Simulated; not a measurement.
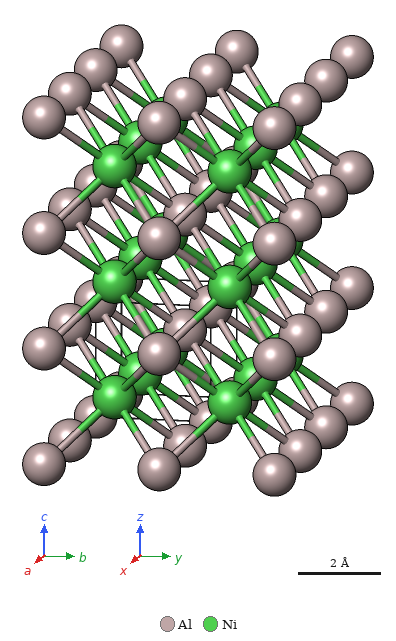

Energy scan for solid AlNi (Pm-3m), in which the cell is strained equally along x and y and separately along z, with the atoms kept at their fractional coordinates. x, y and z are the Cartesian axes of the input. The picture shows the reference cell. The picture is a ball-and-stick view of the cell of the calculation, repeated 3 × 2 × 3 with one cell outlined, seen slightly off an axis.

The calculation used an electronic-structure code, DFT PBEsol, scalar-relativistic, plane waves, PAW. Settings: plane-wave cutoff 420 eV; k-point mesh 16 × 16 × 16; occupations gaussian; smearing width 0.15 eV; no spin polarisation. Energies (free energies at the smearing named) are counted from the cell as listed in its source, which wasn't relaxed.

Input
```yaml
crystal:
  lattice:
    - [2.881, 0.0, 0.0]
    - [0.0, 2.881, 0.0]
    - [0.0, 0.0, 2.881]
  atoms:
    - { symbol: Al, position: [0.0, 0.0, 0.0] }
    - { symbol: Ni, position: [0.5, 0.5, 0.5] }
basis:
  ecutwfc: 420
kpoints:
  mp_grid: { grid: [16, 16, 16] }
hamiltonian:
  xc: pbesol
scf:
  occupations: { method: gaussian, width: 0.15 }
output:
  forces: true
  stress: true
  eigenvalues: true
```

Launched with:
```bash
dft run input.yaml --threads 1 --pin off --max-ram 2560MiB --backend cpu --events-out ev --progress --plain --runs-dir out
```

**Give the energy at each point on a grid with rows −0.080, −0.040, 0.000, 0.040, 0.080 and columns −0.080, −0.040, 0.000, 0.040, 0.080 (strain along x and y; strain along z).**

Rows: strain along x and y; columns: strain along z; values in meV/atom.

|  | −0.080 | −0.040 | 0.000 | 0.040 | 0.080 |
| --- | --- | --- | --- | --- | --- |
| −0.080 | 400 | 262 | 167 | 105 | 71 |
| −0.040 | 153 | 70 | 27 | 12 | 19 |
| 0.000 | 43 | 5 | 0 | 21 | 61 |
| 0.040 | 36 | 31 | 57 | 105 | 169 |
| 0.080 | 103 | 124 | 173 | 242 | 325 |

In pairs of (strain along x and y; strain along z): the lowest computed point lies at (0.000, 0.000) (0 meV/atom), the highest at (−0.080, −0.080) (400 meV/atom). The valley is tilted: raising the in-plane strain is made harder by raising the strain along z. Over the ranges scanned the energy rises more along the first axis, the in-plane strain. The pressure runs from −25.0 GPa at (0.080, 0.080) to 65.5 GPa at (−0.080, −0.080).

As a map, interpolated between the computed points (dots):

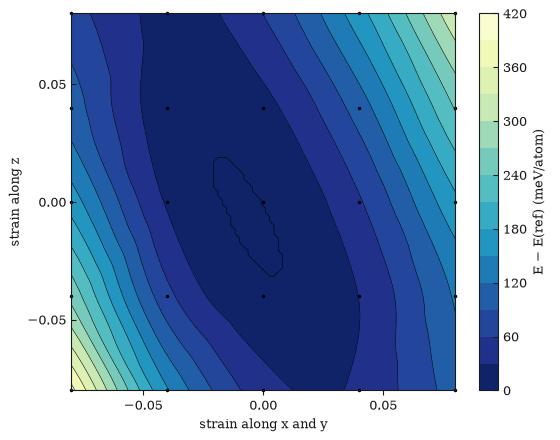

Limits of the set-up: an element that often carries a moment was run without spin polarisation.

Timing: 25 of the runs behind this (PBEsol single point; inputs of 2 atoms) took 2.4 to 10 s of wall time each (median 6.1 s), on one thread of Arm Neoverse V2. The hosts were shared with other jobs. The program was a development build.
